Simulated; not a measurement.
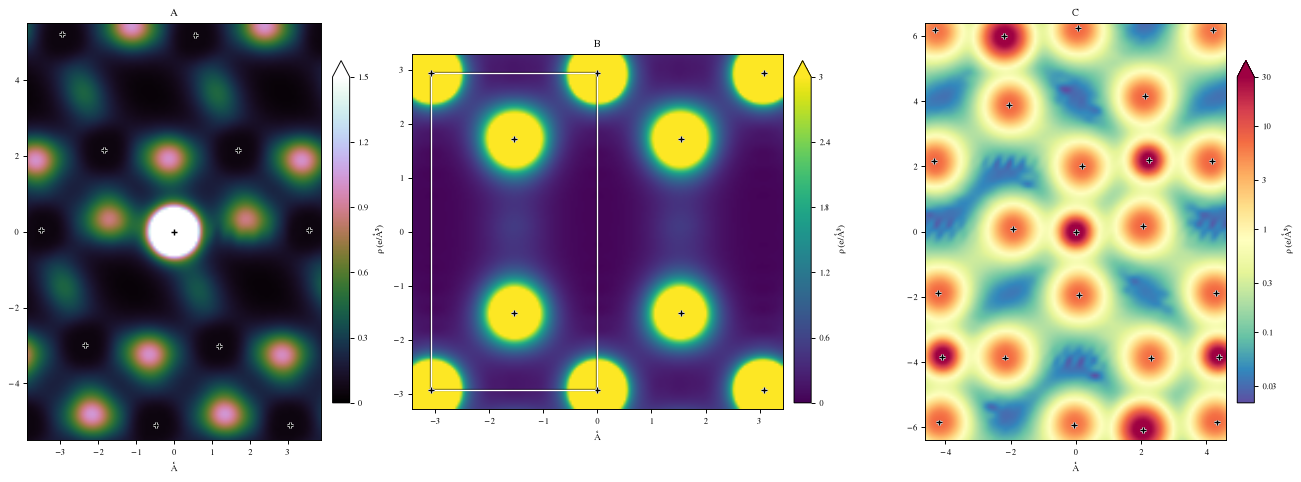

The valence charge density (pseudo) of 3 systems, each on a plane through atoms (crosses mark nuclei in the plane).

Method: DFT PBE, scalar-relativistic, plane waves, PAW.

System 1: Ga2O3, the (100) plane of the conventional cell. Space group C2/m; a structure from a database of computed crystals, not necessarily the ambient phase.

```
Ga O
1.0
    12.45413    0.00000    0.01246
     0.00000    3.08327    0.00000
    -1.39797    0.00000    5.70892
Ga O
8 12
Cartesian
  3.2943 0.0000 3.9195
  9.5214 1.5416 3.9258
  1.5348 1.5416 1.7956
  7.7618 0.0000 1.8018
  4.8201 1.5416 1.1770
  11.0472 0.0000 1.1832
  0.0090 0.0000 4.5382
  6.2361 1.5416 4.5444
  -0.9897 1.5416 4.2435
  5.2374 0.0000 4.2498
  5.8188 0.0000 1.4716
  12.0458 1.5416 1.4778
  3.4547 1.5416 2.4912
  9.6818 0.0000 2.4974
  1.3744 0.0000 3.2239
  7.6014 1.5416 3.2302
  1.8837 0.0000 0.6255
  8.1108 1.5416 0.6317
  2.9454 1.5416 5.0897
  9.1724 0.0000 5.0959
```

System 2: Al15GaO24 (cell with a defect), the (101̄) plane of the calculation cell. 

```yaml
crystal:
  lattice:
    - [-4.80860, -2.77625, 4.37491]
    - [4.80860, -2.77625, 4.37491]
    - [0.00000, 5.55249, 4.37491]
  atoms:
    - { symbol: Ga, position: [0.14316, 0.14316, 0.14316] }
    - { symbol: Al, position: [0.64768, 0.64734, 0.14758] }
    - { symbol: Al, position: [0.64734, 0.14758, 0.64768] }
    - { symbol: Al, position: [0.14758, 0.64768, 0.64734] }
    - { symbol: Al, position: [0.35153, 0.35153, 0.35153] }
    - { symbol: Al, position: [0.84977, 0.85067, 0.35355] }
    - { symbol: Al, position: [0.85067, 0.35355, 0.84977] }
    - { symbol: Al, position: [0.35355, 0.84977, 0.85067] }
    - { symbol: Al, position: [0.64824, 0.64824, 0.64824] }
    - { symbol: Al, position: [0.14839, 0.14756, 0.64729] }
    - { symbol: Al, position: [0.14756, 0.64729, 0.14839] }
    - { symbol: Al, position: [0.64729, 0.14839, 0.14756] }
    - { symbol: Al, position: [0.85232, 0.85232, 0.85232] }
    - { symbol: Al, position: [0.35318, 0.35335, 0.85063] }
    - { symbol: Al, position: [0.35335, 0.85063, 0.35318] }
    - { symbol: Al, position: [0.85063, 0.35318, 0.35335] }
    - { symbol: O, position: [0.40361, 0.59772, 0.74955] }
    - { symbol: O, position: [0.90359, 0.09719, 0.75094] }
    - { symbol: O, position: [0.90231, 0.59624, 0.24995] }
    - { symbol: O, position: [0.40732, 0.09535, 0.25458] }
    - { symbol: O, position: [0.40379, 0.25117, 0.59610] }
    - { symbol: O, position: [0.90289, 0.74925, 0.59770] }
    - { symbol: O, position: [0.89487, 0.25537, 0.09573] }
    - { symbol: O, position: [0.40357, 0.75192, 0.09706] }
    - { symbol: O, position: [0.59772, 0.74955, 0.40361] }
    - { symbol: O, position: [0.09535, 0.25458, 0.40732] }
    - { symbol: O, position: [0.09719, 0.75094, 0.90359] }
    - { symbol: O, position: [0.59624, 0.24995, 0.90231] }
    - { symbol: O, position: [0.74955, 0.40361, 0.59772] }
    - { symbol: O, position: [0.24995, 0.90231, 0.59624] }
    - { symbol: O, position: [0.25458, 0.40732, 0.09535] }
    - { symbol: O, position: [0.75094, 0.90359, 0.09719] }
    - { symbol: O, position: [0.25117, 0.59610, 0.40379] }
    - { symbol: O, position: [0.75192, 0.09706, 0.40357] }
    - { symbol: O, position: [0.74925, 0.59770, 0.90289] }
    - { symbol: O, position: [0.25537, 0.09573, 0.89487] }
    - { symbol: O, position: [0.59610, 0.40379, 0.25117] }
    - { symbol: O, position: [0.09573, 0.89487, 0.25537] }
    - { symbol: O, position: [0.09706, 0.40357, 0.75192] }
    - { symbol: O, position: [0.59770, 0.90289, 0.74925] }
```

System 3: LuGa15O24 (cell with a defect), the (11̄0) plane of the calculation cell. 

```yaml
crystal:
  lattice:
    - [-4.82909, -1.54163, -5.71515]
    - [-6.22706, 4.62490, -0.00623]
    - [1.39797, 6.16653, -5.70892]
  atoms:
    - { symbol: Lu, position: [0.64057, 0.66943, 0.65780] }
    - { symbol: Ga, position: [0.90654, 0.41381, 0.40881] }
    - { symbol: Ga, position: [0.15270, 0.16384, 0.16432] }
    - { symbol: Ga, position: [0.39634, 0.91818, 0.91886] }
    - { symbol: Ga, position: [0.60131, 0.08456, 0.08727] }
    - { symbol: Ga, position: [0.84868, 0.83516, 0.83977] }
    - { symbol: Ga, position: [0.10418, 0.58437, 0.58639] }
    - { symbol: Ga, position: [0.35053, 0.33103, 0.33689] }
    - { symbol: Ga, position: [0.46430, 0.71321, 0.32244] }
    - { symbol: Ga, position: [0.71638, 0.46484, 0.08168] }
    - { symbol: Ga, position: [0.96784, 0.21500, 0.83044] }
    - { symbol: Ga, position: [0.20505, 0.97144, 0.58106] }
    - { symbol: Ga, position: [0.79078, 0.03988, 0.41770] }
    - { symbol: Ga, position: [0.03538, 0.78395, 0.17103] }
    - { symbol: Ga, position: [0.27481, 0.52812, 0.92770] }
    - { symbol: Ga, position: [0.53100, 0.27346, 0.67214] }
    - { symbol: O, position: [0.48519, 0.47570, 0.76516] }
    - { symbol: O, position: [0.74772, 0.24600, 0.50660] }
    - { symbol: O, position: [0.00587, 0.98926, 0.25662] }
    - { symbol: O, position: [0.24848, 0.73993, 0.00494] }
    - { symbol: O, position: [0.74950, 0.26184, 0.99136] }
    - { symbol: O, position: [0.99427, 0.01032, 0.74640] }
    - { symbol: O, position: [0.26326, 0.75393, 0.49975] }
    - { symbol: O, position: [0.49735, 0.50538, 0.24071] }
    - { symbol: O, position: [0.41023, 0.93639, 0.15180] }
    - { symbol: O, position: [0.65953, 0.69009, 0.91320] }
    - { symbol: O, position: [0.92663, 0.42611, 0.64686] }
    - { symbol: O, position: [0.16066, 0.18443, 0.40015] }
    - { symbol: O, position: [0.85328, 0.82256, 0.59437] }
    - { symbol: O, position: [0.09065, 0.56538, 0.34737] }
    - { symbol: O, position: [0.33829, 0.31087, 0.10350] }
    - { symbol: O, position: [0.58851, 0.06079, 0.85116] }
    - { symbol: O, position: [0.06638, 0.59841, 0.82080] }
    - { symbol: O, position: [0.32328, 0.35080, 0.56402] }
    - { symbol: O, position: [0.57651, 0.09694, 0.31960] }
    - { symbol: O, position: [0.82430, 0.85454, 0.06825] }
    - { symbol: O, position: [0.17694, 0.15361, 0.93398] }
    - { symbol: O, position: [0.40775, 0.92932, 0.68486] }
    - { symbol: O, position: [0.68758, 0.64986, 0.40497] }
    - { symbol: O, position: [0.93143, 0.39726, 0.17929] }
```

**Match each panel to its system.**

Panel A is system 2, Al15GaO24: the plane holds Ga and Al. Panel B is system 1, Ga2O3: the plane holds Ga and O. Ga–O (1.97 Å): ρ is about 0.64 e/Å³ halfway. Panel C is system 3, LuGa15O24: the plane holds Lu, Ga and O. Lu–O (2.12 Å): the density is about 0.62 e/Å³ at the midpoint.

Wall time of the runs: PBE cell relaxation (10 atoms), 30 s; PBE relaxation (2 runs, 40 atoms), 15 to 79 s each. They ran on 8 threads of Arm Neoverse V1 or Arm Neoverse V2. Launch command: `dft run input.yaml --threads 8 --pin off --max-ram 16384MiB --backend cpu --events-out ev --progress --plain --runs-dir out`. The times give a sense of scale, and aren't a controlled comparison. The hosts were shared, and the program was a development build.
